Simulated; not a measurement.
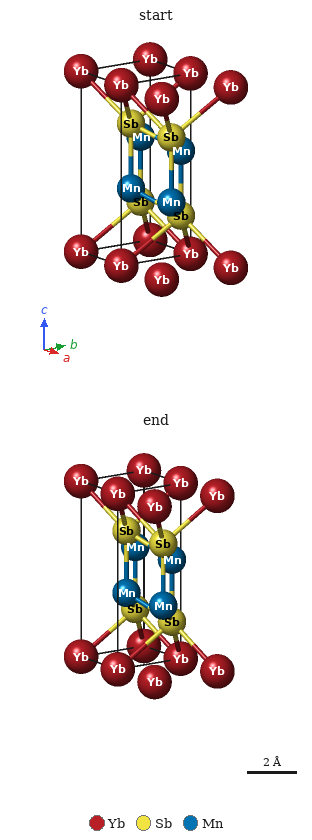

The structure of crystalline YbMn$_{2}$Sb$_{2}$ (set up in P-3m1) before (top) and after (bottom) a relaxation, at one scale.

The picture is a ball-and-stick view of the cell of the calculation, repeated 2 × 1 × 1 with one cell outlined, seen slightly off an axis.

The run lets cell and atoms move.

Method: Kohn-Sham DFT of a periodic cell, PBEsol, built-in PAW.

The input:
```yaml
crystal:
  lattice:
    - [4.522, 0.0, 0.0]
    - [-2.261, 3.9161668759, 0.0]
    - [0.0, 0.0, 7.439]
  atoms:
    - { symbol: Yb, position: [0.0, 0.0, 0.0], spin: 1.0 }
    - { symbol: Sb, position: [0.6666666667, 0.3333333333, 0.74] }
    - { symbol: Sb, position: [0.3333333333, 0.6666666667, 0.26] }
    - { symbol: Mn, position: [0.6666666667, 0.3333333333, 0.38], spin: 4.0 }
    - { symbol: Mn, position: [0.3333333333, 0.6666666667, 0.62], spin: 4.0 }
hamiltonian:
  xc: pbesol
  pseudopotentials: { kind: paw }
magnetization:
  spin_polarized: true
kpoints:
  mp_grid: { grid: [7, 7, 4] }
scf:
  occupations: { method: fermi_dirac, width: 0.05 }
output:
  forces: true
  stress: true
  eigenvalues: true
relax:
  f_tol: 0.01
  max_steps: 40
  cell: { stress_tol: 0.05, p_target: 2.0 }
```

Command:
```bash
dft run input.yaml --threads 2 --pin off --max-ram 5632MiB --backend cpu --events-out ev --progress --plain --runs-dir out
```

**What changed between the two?**

Over 6 accepted moves (8 points after the start) the energy falls by 76.8 meV per atom. With the target pressure of 2 GPa, the enthalpy E + pV changes by −141 meV per atom. Largest force component: 0.39 eV/Å at the start, 0.00063 eV/Å at the end. Pressure: −4.07 GPa at the start and 1.98 GPa at the end. The line search rejected the trial step at point 2 of the run, counted from 0. At 1 point the geometry stayed and the basis and grid were re-selected for the new cell (energy shift of 1.1 meV per atom at most each time). The largest moves relative to the cell, 0.081 Å, are those of Mn atoms. Largest moves by element: Mn 0.081 Å, Sb 0.033 Å. Yb stays in place. The drawn cell changes as follows: a = b 4.522 → 4.114 Å (−9.0 %), c 7.439 → 7.236 Å (−2.7 %); the volume changes by −19.5 %. Some distances before and after: Sb–Yb 3.249 → 3.010 Å, Mn–Sb 2.759 → 2.571 Å, Mn–Sb 2.678 → 2.556 Å. Bond angles that change, for instance: Sb–Mn–Sb 110.1° → 106.3°, Sb–Mn–Sb 108.9° → 112.5°. The space group stays P-3m1 (No. 164). The program noted that the starting moments weren't kept. The run may lie on a higher electronic state than the lowest, so the end point isn't shown to be the ground-state structure. The run took 4.3 min on 2 threads of Arm Neoverse V1, with other jobs on the host, peak memory 0.67 GiB.

Limits of the set-up: only the magnetic order of this start and cell was tried (total moment 5.2 μB per cell); 4f states are treated without a Hubbard U.
